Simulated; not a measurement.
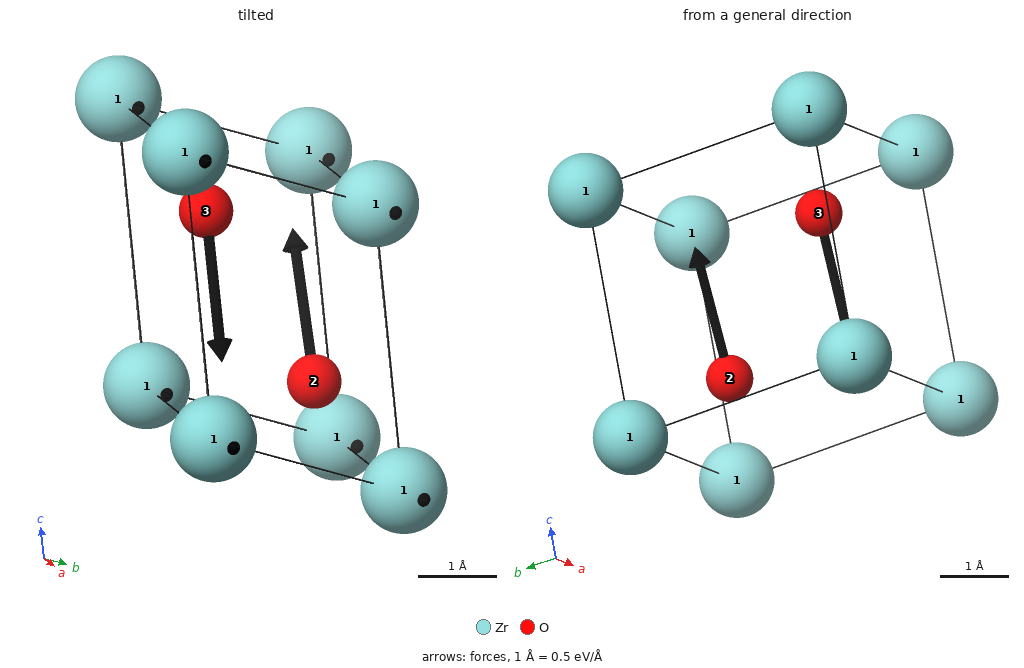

Spheres-only representation of a periodic structure, projected slightly off an axis and from a general direction. One cell (the run's own, in a reduced setting) is outlined, and atoms on its boundary appear in each equivalent place. The arrows are the computed forces on the atoms.

System: ZrO$_{2}$. Setup: DFT PBE, scalar-relativistic, plane waves, PAW; a basis cut at 420 eV, k-points about 0.29 Å⁻¹ apart, Gaussian smearing of 0.05 eV, no spin polarisation.

Question: Do the forces show a relaxed structure?

Answer: No. The atoms still feel forces of up to about 0.87 eV/Å, far above a usual threshold of 0.01 to 0.03 eV/Å.

The initial geometry was a structure as deposited in the Crystallography Open Database. The cell was then strained or its atoms displaced on purpose. It was run through an electronic-structure code as a DFT input.

Time and hardware: the PBE single point behind this (3 atoms in its input) took 12 s of wall time on one thread of Arm Neoverse V2, with a peak memory of 0.42 GiB. The host was shared, and the program was a development build.
